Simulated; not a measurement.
Band-structure calculation, with input and output: Mo

- system: Mo (1 atom in the cell)
- method: DFT with PBE, PAW plane waves, no spin polarisation

The structure derives from an entry of the Crystallography Open Database. Figures and captions count atoms from 1; the log counts them from 0 in places.

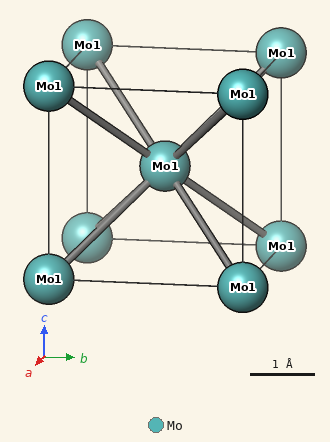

*The input geometry (ball-and-stick view of the cell 2 times as large as that of the calculation, set on its symmetry axes, seen slightly off an axis; atoms are numbered from 1 in the order of the input).*

Near neighbours in the crystal (not all of them lie inside the picture): Mo has 8 Mo at 2.70 Å.

**The input**
```yaml
crystal:
  lattice:
    - [-1.559201, 1.559201, 1.559201]
    - [1.559201, -1.559201, 1.559201]
    - [1.559201, 1.559201, -1.559201]
  atoms:
    - { symbol: Mo, position: [0.0, 0.0, 0.0] }
  symmetry: { tolerance: 0.0003 }
kpoints:
  mp_grid: { grid: [15, 15, 15], shift: [0, 0, 0] }
  band_path:
    path:
      - [0.0, 0.0, 0.0]
      - [0.5, -0.5, 0.5]
      - [0.0, 0.0, 0.5]
      - [0.0, 0.0, 0.0]
      - [0.25, 0.25, 0.25]
      - [0.5, -0.5, 0.5]
      - [0.25, 0.25, 0.25]
      - [0.0, 0.0, 0.5]
    npoints: 8
magnetization:
  spin_polarized: false
scf:
  occupations: { method: fermi_dirac }
  lower_state_search: "off"
  max_iter: 200
hamiltonian:
  pseudopotentials: { kind: paw }
  xc: pbe
basis:
  ecutwfc: 420
  fft_grid_basis: typed
output:
  forces: true
  stress: true
  eigenvalues: true
  bader: true
  populations: true
  elf: true
  write_potential: true
  volumetric_format: npy
  dos:
    e_range: [-12, 8]
    de: 0.05
    projected: { site_lists: { Mo: [Mo] } }
checkpoint:
  read: saved_state
```

Run on 1 thread of an x86-64 CPU, shared host.

**The program's output**
```
Warning: checkpoint.read: basis.xc_grid differs: saved 1, current 2 (points along each axis for each point of the dense box; where the key is left out runs that use forces, runs that use the stress, dielectric runs by a finite field, finite-displacement phonons, runs of phonons.displacement_patterns under a GGA or a meta-GGA, phonons by method: dfpt, dielectric runs by the response, runs on support functions, runs on PAW files under a meta-GGA or a hybrid on one, runs at kind: all_electron or under a hybrid on a GGA, runs under a text's formulas of a gradient, and runs on PAW files that evaluate rPW86 or Becke's exchange or LYP's correlation can take a finer level, which can go by the root key accuracy; a number is taken as typed: the saved number, typed, holds this deck to the state's level, where the deck is accepted there); the SCF iterates at this deck's level from the saved density; a trajectory continued from that state goes on on another energy surface; basis.xc_grid: 1, typed and accepted, keeps it on the saved one
Engine: dft, x86_64-unknown-linux-gnu
Pseudopotentials: kind: paw
Pseudopotential: Mo, paw, valence charge 14, recommended cutoff 420 eV (normal), Mo.paw
Functional definition: PBE
  parameter kappa = 0.804
  parameter beta = 0.06672455060314922
  exchange = pbe_x(kappa = kappa, mu = beta*pi^2/3)
  correlation = pbe_c(beta = beta)
Crystal: 1 atoms, lattice volume = 15.162 Å³
Basis set: ecut = 420 eV, 321 PW (Γ), exchange–correlation on 40×40×40 points (8 copies of the dense FFT grid, shifted against one another)
Bands: 11, of which v1, the nominal top of the filled ones, is band 7 counted from 1 (6 counted from 0)
Symmetry: 48 space group operations
Space group: Im-3m (ITA 229), of the structure as read, at distance tolerance 7.4e-4 Å
k-points: 120 of 3375
Non-local potential: Mo, projectors of the file, l = 0: 3, l = 1: 2, l = 2: 2, l = 3: 1
PAW form: soft (Blöchl's): semilocal exchange-correlation on the pseudo side does not see the compensation charge
PAW one-centre angular grid: Mo, 590 points (default); XC on 64 Gauss nodes
Initial density: read from a saved state, or passed on in memory by an earlier SCF of this step, an earlier step, the calling program or the single point that the run made first
Initial wavefunctions: pseudopotential atomic-orbital guess
Functional: x = pbe(κ = 0.804, μ = 0.2195149727645171), c = pbe(β = 0.06672455060314922)
iter 1 solved again at ethr=2.28e-7 eV; its pass at ethr=3.10e-3 eV (dr2=3.20e-5 eV) is discarded
SCF iter   1: F=—  HF=-4956.007738 eV  |F-HF|=—  |Δ(HF+E_count)|=         —  Δρ=9.52e-4  dr2=3.76e-5  ethr=2.28e-7  ⟨swp⟩=3.0  Hψ=11077  notcnv=0
preconditioner: auto → none  [metal: Δε(μ)=0.035 eV  Ē_g=8.597 eV  σ=0.100 eV  W_gap=0.09  n_scr=0 (ndim 8)  ℏωp=23.4 eV  f_vac=0.000  D(μ)=0.68/eV (n_scr^D=0)]
SCF iter   2: F=—  HF=-4956.007770 eV  |F-HF|=—  |Δ(HF+E_count)|=   3.22e-5  Δρ=4.51e-4  dr2=8.11e-6  ethr=2.28e-7  ⟨swp⟩=1.0  Hψ=1320  notcnv=0
SCF iter   3: F=—  HF=-4956.007782 eV  |F-HF|=—  |Δ(HF+E_count)|=   1.18e-5  Δρ=3.57e-5  dr2=1.35e-7  ethr=5.79e-8  ⟨swp⟩=1.3  Hψ=1552  notcnv=0
SCF iter   4: F=-4956.007782 eV  HF=-4956.007782 eV  |F-HF|=9.04e-9  |Δ(HF+E_count)|=   3.28e-8  Δρ=1.11e-5  dr2=3.46e-9  ethr=7.14e-10  ⟨swp⟩=7.9  Hψ=7522  notcnv=0
SCF 1 converged in 4 iterations: F = -4956.007782 eV  dr2 = 3.46e-9
  greatest PAW one-centre occupation: 0.998 electrons in one spin orbital (limit 2), on the Mo atom at site 0 (counted from 0), in its partial waves of l = 0
```

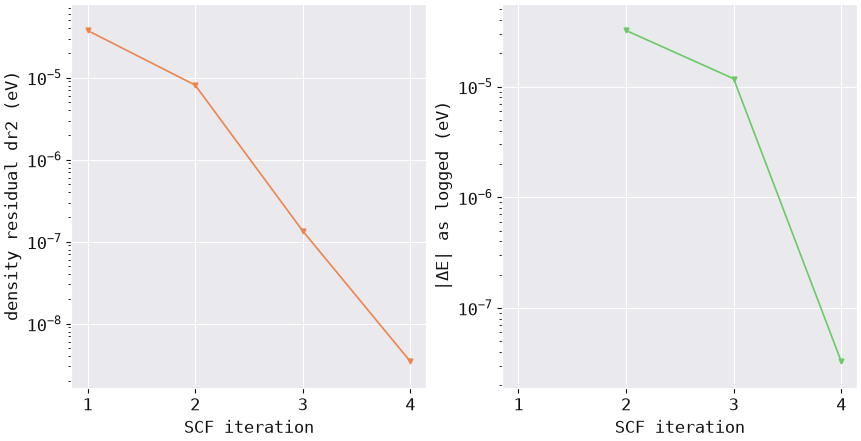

*Convergence of the self-consistent field: density residual dr2 and size of the energy change against the SCF iteration.*

The residual falls at every step.

```
NSCF: frozen V_eff on 57 k-points
SCF converged after 4 iterations
Free energy (F): -4956.007782 eV
Harris-Foulkes:  -4956.007782 eV  (|F-HF|=9.04e-9)
Internal energy: -4955.985540 eV  (E = F + TS)
E sigma→0 (E₀):  -4955.996661 eV
Entropy (-TS):   -0.022241 eV (-22.241 meV/atom)
Fermi energy:    21.826596 eV
--- Per-component energies (eV) ---
  E_band       = -44.697374
  E_kinetic    = 442.486244
  E_local      = -761.842729  (includes V_loc(G=0)·N_el)
  E_nonlocal   = 142.809786
  E_hartree    = 252.905257
  E_xc         = -184.112768
  E_vxc        = -229.854576  (∫ρ·V_xc dr)
  E_paw        = -3201.375132  (= ΣΔE_a)
  E_vpaw       = -144.107362  (= ΣTr[D̂ρ^β])
  E_aug_tail   = 0.000045  (compensation charges beyond the density's cutoff)
  E_ewald      = -1646.856244
  E_smearing   = -0.022241  (= −TS)
  E_closure    = 0.000000  (closes the sum)
  Σ components = -4956.007782   (vs F -4956.007782, Δ=0.00e0)
--- Forces (eV/Å), atoms counted from 1 ---
  atom   1  Mo    -0.00000000     0.00000000     0.00000000
  max |Σ_I F_I| component: 9.45e-32 eV/Å
--- Stress (GPa, compression-positive) ---
       11.719917       0.000000      -0.000000
        0.000000      11.719917       0.000000
        0.000000      -0.000000      11.719917
  P = ⅓ Tr σ = 11.7199 GPa (117.199 kbar)
--- Band table (eV; the first three rows and the last of 120) ---
  k-point 0: bands = ["-39.4259", "-12.6119", "-12.6119", "-12.6119", "14.5390", "20.4394", "20.4394", "20.4394", "23.5770", "23.5770", "36.5954"]
  k-point 1: bands = ["-39.4133", "-12.6835", "-12.6338", "-12.6125", "14.7422", "20.3234", "20.4198", "20.6318", "23.4056", "23.5798", "36.7486"]
  k-point 2: bands = ["-39.3775", "-12.8832", "-12.6954", "-12.6141", "15.3050", "20.0118", "20.3288", "21.1974", "23.0831", "23.5995", "37.0759"]
  k-point 119: bands = ["-38.9228", "-13.6695", "-13.6564", "-13.6564", "16.2432", "16.2809", "25.7095", "25.7095", "25.9261", "30.8780", "31.5710"]
--- Löwdin populations: 1 site ---
  site symbol       q [e]
     0     Mo     13.9252
  spilling = 0.005342 (of n_electrons = 14.000000)
--- Bader charges: 1 site ---
  site symbol  charge [e]  shift [e]
     0     Mo      0.0000     0.0000
  estimated error of the sums over rays = 3.6e-7 e
```

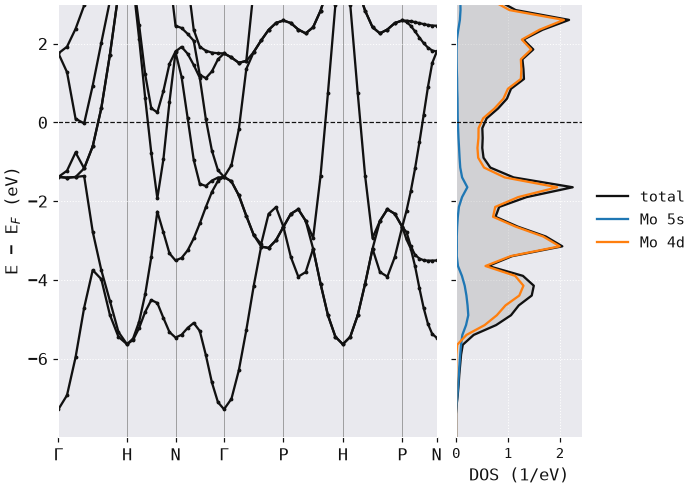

*Band structure along Γ–H–N–Γ–P–H–P–N and density of states (projected on Löwdin-orthogonalised atomic shells), with energies from the Fermi level.*

Bands cross the Fermi level: a metal at this level of theory.

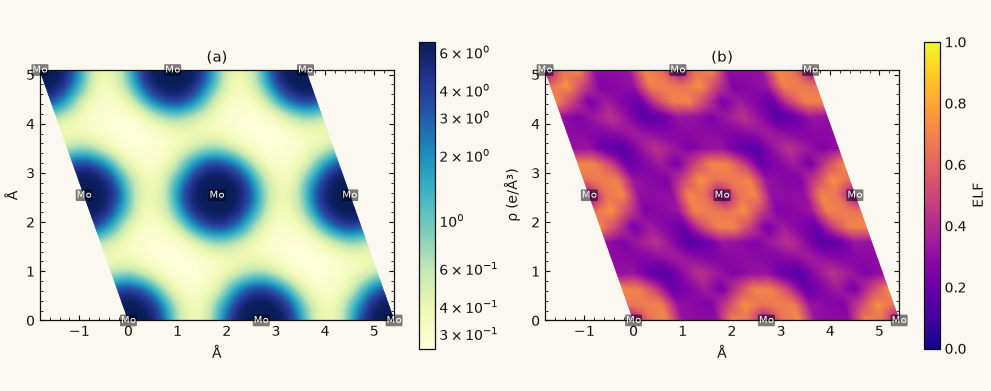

*(a) valence pseudo-density; (b) electron localisation function on the plane of lattice vectors 2 and 3 of the input at fractional height 0.000 along vector 1, 2 × 2 cells, interpolated from points about 0.3 Å apart.*

The plane passes within 0.2 Å of Mo sites. The density in this plane falls to 0.26 e/Å³ at its lowest. The fields are smooth PAW fields, not the true ones close to the nuclei.

**Summary**

| quantity | value |
| --- | --- |
| outcome | converged |
| space group (tolerance 0.01 Å) | Im-3m (229) |
| electrons treated | 14 |
| free energy | −4956.0078 eV |
| Fermi energy | 21.827 eV |
| pressure | 11.72 GPa |
| electronic character | metal |
| largest force (length of the vector) | under 0.001 eV/Å |
| wall time | 13 s |
| peak memory | 0.36 GiB |

**Notes**

The cell is under a pressure of 11.7 GPa at this level, so it is not at its volume of zero pressure.
